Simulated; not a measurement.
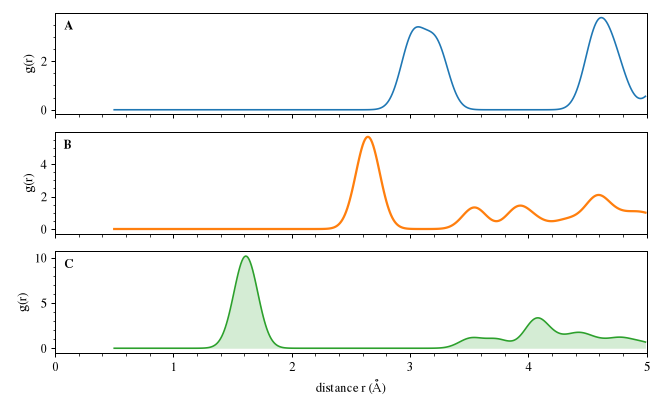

Partial pair correlation functions g(r) computed from the static structure of SiO2, each distance broadened by a Gaussian of σ = 0.10 Å. Basis of the simulation: the input geometry of an electronic-structure calculation (not necessarily at equilibrium).

Space group Fddd:1 (No. 70). a = 4.759 Å, b = 9.522 Å, c = 14.855 Å, α = 90.00°, β = 90.00°, γ = 90.00°
| atom | site | symmetry | x | y | z |
| --- | --- | --- | --- | --- | --- |
| Si | 16g | ..2 | 0.7500 | 0.7500 | 0.5632 |
| O | 16d | -1 | 0.8750 | 0.6250 | 0.8750 |
| O | 16f | .2. | 0.5000 | 0.6862 | 0.0000 |

The panels are unlabelled. Name the pair for each.

panel A is Si–Si (first distance 3.03 Å); panel B is O–O (first distance 2.64–2.67 Å); panel C is Si–O (first distance 1.62–1.63 Å).

Tabulate the first and second shells, merging distances less than 0.12 Å apart and averaging over sites.

```
 pair  first shell (Å)  neighbours in it  second shell (Å)  neighbours in the second
Si–Si             3.03       2 Si per Si              3.23                         2
  O–O        2.64–2.67         6 O per O              3.55                       2.5
 Si–O        1.62–1.63        4 O per Si              3.52                         2
```

Timing: the PBE single point behind this (12 atoms in its input) took 15 s of wall time on 2 threads of Arm Neoverse V1, with a peak memory of 0.6 GiB. The command was `dft run input.yaml --threads 2 --pin off --max-ram 5120MiB --backend cpu --events-out ev --progress --plain --runs-dir out`. The host was shared with other jobs. The program was a development build.
